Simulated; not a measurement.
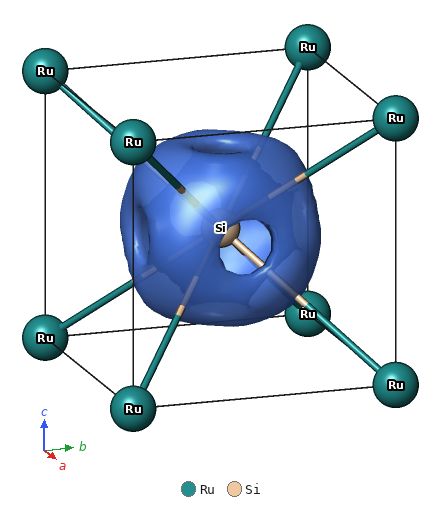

SiRu. Isosurface of the electron localisation function at 0.55 (blue), seen slightly off an axis. Core shells and regions of very low density are left out. Sticks mark near contacts.

Space group Pm-3m; a cell that goes back to a database of computed crystals (as listed there, or changed since), not necessarily the ambient phase.

Computed with an electronic-structure code, Kohn-Sham DFT of a periodic cell, PBEsol, built-in PAW.

Core electrons are frozen (PAW), and the valence fields are smoothed inside the atomic spheres.

Input

```
crystal:
  lattice:
    - [2.91612407, 0.0, 0.0]
    - [0.0, 2.91612407, 0.0]
    - [0.0, 0.0, 2.91612407]
  atoms:
    - { symbol: Ru, position: [0.0, 0.0, 0.0] }
    - { symbol: Si, position: [0.5, 0.5, 0.5] }
hamiltonian:
  xc: pbesol
  pseudopotentials: { kind: paw }
kpoints:
  mp_grid: { grid: [9, 9, 9] }
scf:
  occupations: { method: fermi_dirac, width: 0.05 }
output:
  forces: true
  stress: true
  eigenvalues: true
  write_density: true
  write_potential: true
  elf: true
  volumetric_format: npy
relax:
  f_tol: 0.01
  max_steps: 40
  cell: { stress_tol: 0.05 }
```

Run with:

```sh
dft run input.yaml --threads 2 --pin off --max-ram 5632MiB --backend cpu --events-out ev --progress --plain --runs-dir out
```

Below, planes, directions and counts refer to the conventional cell (a = 2.91 Å, b = 2.91 Å, c = 2.91 Å, α = 90.00°, β = 90.00°, γ = 90.00°).

The fields are those of the run's last geometry, not of the input's.

Q: What do the ELF domains correspond to?

A: At this value the surface marks out one region wrapped around Si (its valence shell), counted in one cell of 2 atoms. Regions shared between cells count once.

Values along some short contacts:
Si–Ru (2.52 Å): the ELF peaks at about 0.65 in the valence shell of Si, 0.9 Å from its nucleus, and is about 0.40 at the midpoint.

Time and hardware: the PBEsol cell relaxation behind this (2 atoms in its input) took 2.7 s (wall time) on 2 threads of Intel Xeon Platinum 8259CL (Skylake/Cascade Lake), with a peak memory of 0.36 GiB. The host was shared with other jobs. The program was a development build.
